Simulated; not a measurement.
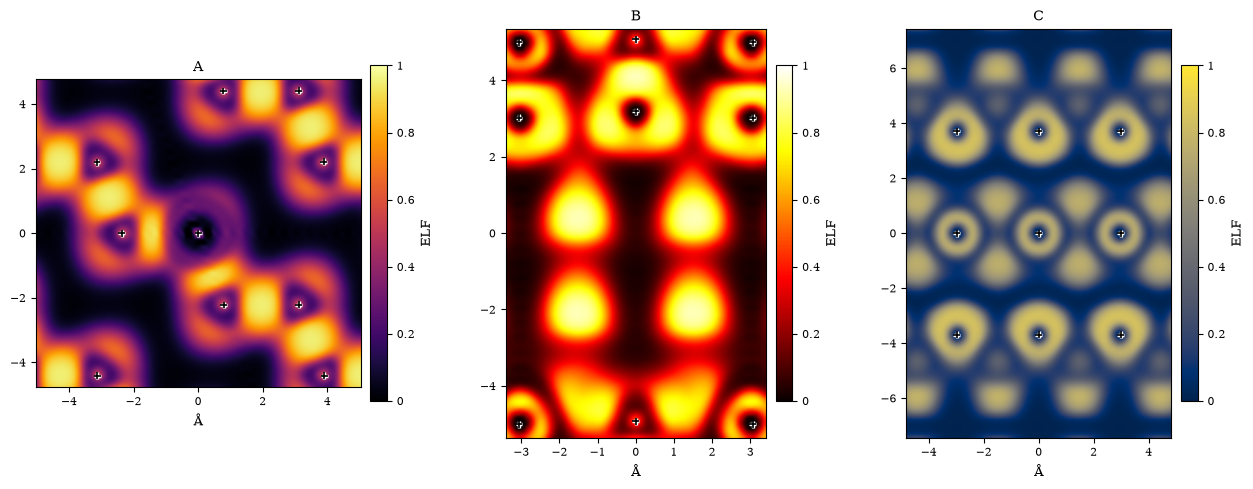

The ELF of 3 systems, each on a plane through atoms (crosses mark nuclei in the plane).

Method: DFT LDA, scalar-relativistic, plane waves, PAW.

System 1: WN$_{2}$, the (100) plane of the conventional cell. Space group R-3m.

```
W N
1.0
     2.98007    0.00000    0.00000
    -1.49003    2.58081    0.00000
     0.00000    0.00000   14.17096
W N
3 6
Direct
  0.00000 0.00000 0.00000
  0.66667 0.33333 0.33333
  0.33333 0.66667 0.66667
  0.00000 0.00000 0.26090
  0.66667 0.33333 0.59424
  0.33333 0.66667 0.92757
  0.66667 0.33333 0.07243
  0.33333 0.66667 0.40576
  0.00000 0.00000 0.73910
```

System 2: TiSi$_{15}$C$_{16}$ (cell charge −1, with a compensating background) (cell with a defect), the (010) plane of the calculation cell. The program warned that a starting moment wasn't kept; spin-polarised.

System 3: GaSi$_{31}$ (cell with a defect), the (100) plane of the calculation cell. The program warned that a starting moment wasn't kept; spin-polarised, but the moments vanished.

```cif
data_structure
_symmetry_space_group_name_H-M 'P 1'
_symmetry_Int_Tables_number 1
_cell_length_a 9.3564
_cell_length_b 9.3564
_cell_length_c 9.3564
_cell_angle_alpha 109.471
_cell_angle_beta 109.471
_cell_angle_gamma 109.471
_cell_volume 630.54
loop_
_atom_site_label
_atom_site_type_symbol
_atom_site_fract_x
_atom_site_fract_y
_atom_site_fract_z
_atom_site_occupancy
Ga1 Ga 0.00037 0.24983 0.49956 1
Si1 Si 0.00038 0.49917 0.24805 1
Si2 Si 0.00037 0.74983 0.99956 1
Si3 Si 0.74883 0.24985 0.74888 1
Si4 Si 0.00037 0.99833 0.74890 1
Si5 Si 0.74883 0.49916 0.49956 1
Si6 Si 0.75105 0.74900 0.25026 1
Si7 Si 0.50037 0.24983 0.99956 1
Si8 Si 0.75105 0.00053 0.99872 1
Si9 Si 0.50122 0.50139 0.75112 1
Si10 Si 0.50037 0.74983 0.49957 1
Si11 Si 0.24968 0.24985 0.24804 1
Si12 Si 0.49953 0.00054 0.25027 1
Si13 Si 0.25190 0.50138 0.00041 1
Si14 Si 0.25190 0.75070 0.75110 1
Si15 Si 0.24968 0.99832 0.49956 1
Si16 Si 0.25253 0.50200 0.75172 1
Si17 Si 0.25055 0.74876 0.49958 1
Si18 Si 0.24910 0.99968 0.24940 1
Si19 Si 0.00037 0.50000 0.99848 1
Si20 Si 0.25055 0.24986 0.99848 1
Si21 Si 0.00037 0.74875 0.74973 1
Si22 Si 0.00038 0.99768 0.49959 1
Si23 Si 0.75021 0.49858 0.24940 1
Si24 Si 0.00038 0.24985 0.24742 1
Si25 Si 0.75166 0.75096 0.00069 1
Si26 Si 0.75020 0.99968 0.74830 1
Si27 Si 0.49927 0.50000 0.49958 1
Si28 Si 0.74824 0.24986 0.49959 1
Si29 Si 0.50147 0.75095 0.25083 1
Si30 Si 0.50148 0.00111 0.00069 1
Si31 Si 0.49927 0.24985 0.74973 1
```

Which map belongs to which system?

Panel A is system 3, GaSi$_{31}$: the plane holds Ga and Si. Si–Si (2.34 Å): the ELF peaks at about 0.95 between the atoms. Panel B is system 2, TiSi$_{15}$C$_{16}$: the plane holds Ti, Si and C. Ti–C (1.98 Å): the ELF peaks at about 0.85 in the valence shell of C, 0.6 Å from its nucleus, and is about 0.40 at the midpoint. Panel C is system 1, WN$_{2}$: the plane holds W and N. W–W (2.98 Å): the ELF is about 0.20 at the midpoint (no shared electron pair shows on this line).

Wall times: LDA cell relaxation (3 atoms), 2 min on one thread; LDA relaxation (2 runs, 32 atoms), 45 s to 9.8 min each on 4 threads. They ran on AMD EPYC (Zen 3) or Intel Xeon at 2.5 GHz (Skylake/Cascade Lake). Launch command of the longest: `dft run input.yaml --threads 4 --pin off --max-ram 8192MiB --backend cpu --events-out ev --progress --plain --runs-dir out`. Each time covers all that its run computed. The hosts were shared, so the times are rough. The program was a development build.
